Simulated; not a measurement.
**CdSe: density, localisation and related maps**

Input

```
crystal:
  lattice:
    - [0.0, -3.0413096037, -3.0413096037]
    - [0.0, 3.0413096037, -3.0413096037]
    - [6.0826192074, 0.0, 0.0]
  atoms:
    - { symbol: Cd, position: [0.5132583733, 0.5302426237, 0.5] }
    - { symbol: Cd, position: [-0.0132583733, -0.0302426237, 0.0] }
    - { symbol: Se, position: [0.0324332515, 0.5004473207, 0.25] }
    - { symbol: Se, position: [0.4675667485, -0.0004473207, 0.75] }
basis:
  ecutwfc: 420
kpoints:
  mp_grid: { grid: [8, 8, 6] }
hamiltonian:
  xc: pbesol
  pseudopotentials: { kind: paw }
scf:
  occupations: { method: gaussian, width: 0.05 }
output:
  forces: true
  stress: true
  eigenvalues: true
  write_density: true
  write_potential: true
  elf: true
  volumetric_format: npy
```

Launched as:

```sh
dft run input.yaml --threads 1 --pin off --max-ram 2048MiB --backend cpu --events-out ev --progress --plain --runs-dir out
```

Below, planes, directions and counts refer to the conventional cell (a = 4.30 Å, b = 6.08 Å, c = 4.30 Å, α = 90.00°, β = 90.00°, γ = 90.00°).

Space group P2₁; a cell that goes back to a database of computed crystals (as listed there, or changed since), not necessarily the ambient phase; not relaxed (largest force 0.9 eV/Å).

Method: DFT PBEsol, scalar-relativistic, plane waves, PAW.

The density is the valence pseudo-density of a PAW calculation; it isn't the true density close to the nuclei.

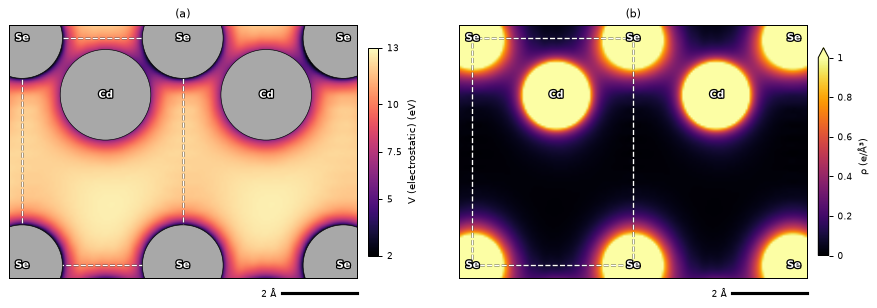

Figure 1. (a) electrostatic potential (local pseudopotential plus Hartree) felt by an electron; (b) valence pseudo-density on the (001) plane of the conventional cell. Grey discs cover the atomic cores in the potential map.

What do the fields say about this system?

Answer. The section cuts through Cd and Se sites.
Cd–Se (2.70 Å): ρ at the midpoint is about 0.35 e/Å³.
Between the atoms the lowest density in this plane is 0.005 e/Å³.
Outside the cores the potential energy rises away from the atoms and is highest about 2.5 Å from the nearest atoms; its zero is arbitrary.

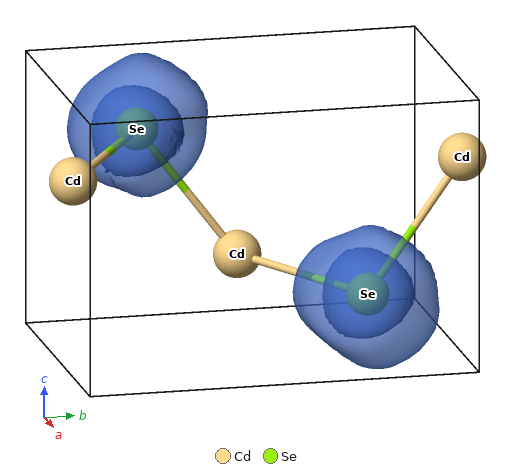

Figure 2. Isosurface of the electron localisation function at 0.75 (blue), seen slightly off an axis. Only the valence region is drawn (cores and ρ < 0.01 e/Å³ removed). Sticks mark near contacts.

Where are the electrons localised?

Answer. At this value the surface marks out two regions wrapped around Se (the valence shell of each), counted in one cell of 4 atoms. Regions shared between cells count once. Profiles from the grid: Cd–Se (2.53 Å): the ELF is about 0.40 at the midpoint. Cd–Se (2.70 Å): the ELF is about 0.40 at the midpoint and 0.15 at its lowest between the atoms.

Does the calculation give a band gap?

Answer. It is gapped, with a Kohn–Sham gap of 0.47 eV on the k-point mesh, an upper bound to the gap of this method.

Cost: the PBEsol single point behind this (4 atoms in its input) took 2.5 min (wall time) on one thread of Arm Neoverse N1, with a peak memory of 0.65 GiB. The host was shared, so the time is rough. The program was a development build.
